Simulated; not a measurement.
The input:

```yaml
crystal:
  lattice:
    - [-2.1443181821, 2.1443181821, 4.9292683347]
    - [2.1443181821, -2.1443181821, 4.9292683347]
    - [2.1443181821, 2.1443181821, -4.9292683347]
  atoms:
    - { symbol: Eu, position: [0.99712673, 0.99712673, 0.0], spin: 7.0 }
    - { symbol: Ge, position: [0.25062285, 0.75062285, 0.5] }
    - { symbol: Ge, position: [0.75062285, 0.25062285, 0.5] }
    - { symbol: Ge, position: [0.42741127, 0.42741127, 0.0] }
    - { symbol: Co, position: [0.65732027, 0.65732027, 0.0], spin: 2.0 }
hamiltonian:
  xc: pbesol
  pseudopotentials: { kind: paw }
magnetization:
  spin_polarized: true
kpoints:
  mp_grid: { grid: [9, 9, 9] }
  band_path:
    path:
      - [[0.0, 0.0, 0.0], [0.0, 0.0, 0.5], [-0.0946201298, 0.0946201298, 0.5], [-0.2973100649, 0.2973100649, 0.2973100649], [0.0, 0.0, 0.0], [0.5, 0.5, -0.5], [0.2973100649, 0.7026899351, -0.2973100649], [0.0, 0.5, 0.0], [0.25, 0.25, 0.25], [0.5, 0.5, -0.0946201298], [0.5, 0.5, -0.5]]
      - [[0.0, 0.0, 0.5], [0.25, 0.25, 0.25]]
    npoints: 14
scf:
  occupations: { method: fermi_dirac, width: 0.05 }
  n_extra_bands: 12
output:
  forces: true
  stress: true
  eigenvalues: true
  fatbands: true
  write_density: true
  write_potential: true
  elf: true
  volumetric_format: npy
```

System: EuCoGe3, space group I4mm, 5 atoms in the primitive cell.

Method: PBEsol, built-in PAW, collinear spin, ferromagnetic start, no spin-orbit coupling, 9×9×9 k mesh, 420 eV cutoff, Fermi-Dirac smearing of 0.05 eV.

What does the calculation give for the electronic structure? The path is Γ–X–Y–Σ–Γ–Z–Σ1–N–P–Y1–Z|X–P.

A metal: bands cross the Fermi level along this path. At P the nearest levels lie 0.23 eV below and 1.33 eV above the Fermi level. 4 bands within 1.5 eV of the Fermi level are narrower than 0.3 eV along the path; they lie between −0.6 and −0.2 eV and signal localised states.

The run ends ferromagnetic, with 6.66 μB a cell. Without U or exact exchange the open f shell lies at the Fermi level, which spoils levels, moments and volumes. Spin-orbit coupling is left out, which matters for Eu. The magnetic state is the one that this start led to; another may lie lower. The PAW data sets were made with another functional. The cell is a database's computed one. Bands are joined in order of energy, so crossings between the computed points show as kinks or gaps. In reduced coordinates of the cell that was run, X is (0, 0, 0.5), Y is (−0.095, 0.095, 0.5), Σ is (−0.297, 0.297, 0.297), Z is (0.5, 0.5, −0.5), Σ1 is (0.297, 0.703, −0.297), N is (0, 0.5, 0), P is (0.25, 0.25, 0.25) and Y1 is (0.5, 0.5, −0.095).

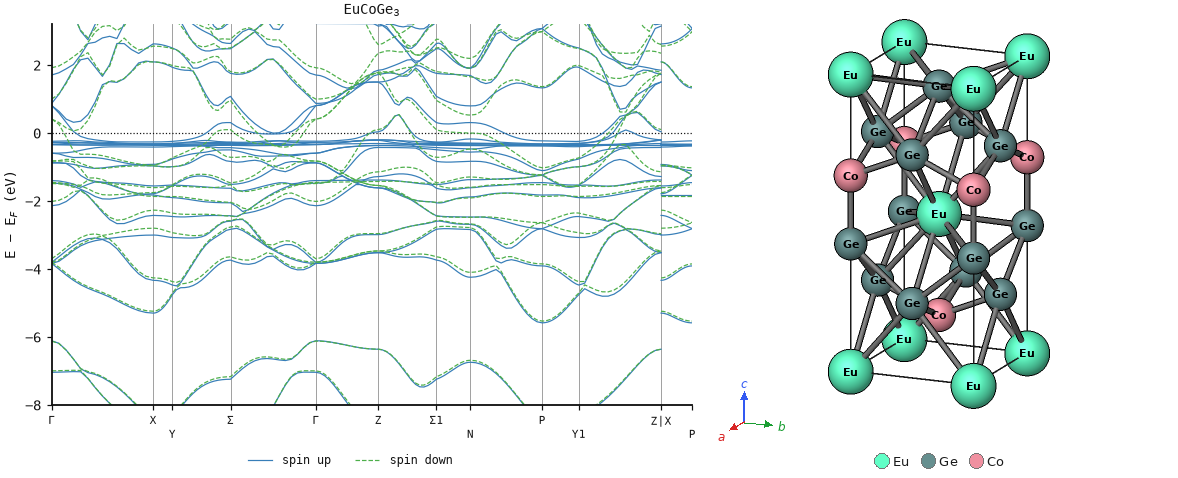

Band structure, beside the structure. Energies are counted from the Fermi level.

The PBEsol band structure behind this (5 atoms in its input) took 2.6 min (wall time) on 2 threads of Arm Neoverse V2, with a peak memory of 0.87 GiB. Launch command: `dft run input.yaml --threads 2 --pin off --max-ram 5632MiB --backend cpu --events-out ev --progress --plain --runs-dir out`. The host was shared with other jobs. The program was a development build.
